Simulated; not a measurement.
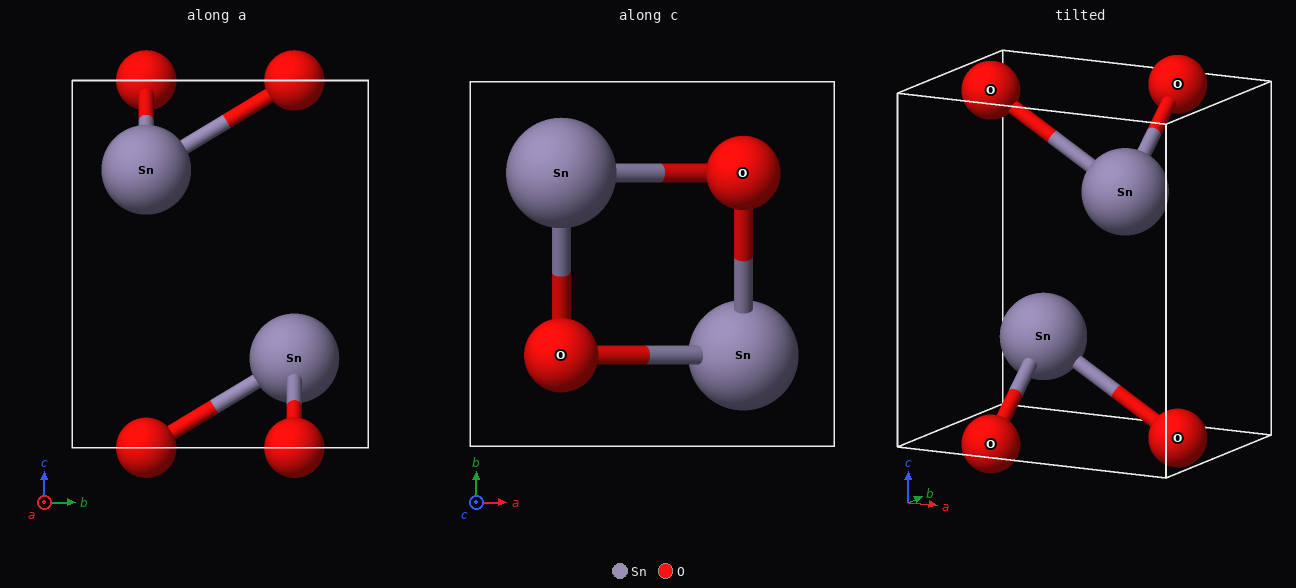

Ball-and-stick representation of a periodic structure, projected along the a axis, along the c axis and slightly off an axis. The conventional unit cell is outlined; an atom on or near a face, edge or corner is repeated at each equivalent position.

Sticks mark O–Sn up to 2.67 Å (cut-off distances).

Question: Which compound is drawn?

Answer: SnO. The cell holds 2 Sn, 2 O, counting shared atoms by their share.

Question: Which of the Bravais lattices applies?

Answer: Primitive monoclinic.

Question: State the space group and its number.

Answer: P2_1/m (No. 11), with Sn on 2e and O on 2e.

Question: In how many dimensions do the bonds extend?

Answer: The contacts within bonding distance build SnO layers parallel to (001).

Provenance: a structure as deposited in the Crystallography Open Database. The cell was then strained or its atoms displaced on purpose. An electronic-structure calculation with the program was run on it.

A run of the PBE+D3(BJ) single point behind this (4 atoms in its input) took 30 s (wall time) on one thread of Arm Neoverse V2, with a peak memory of 0.73 GiB. The host was shared, so the time is rough. The program was a development build.
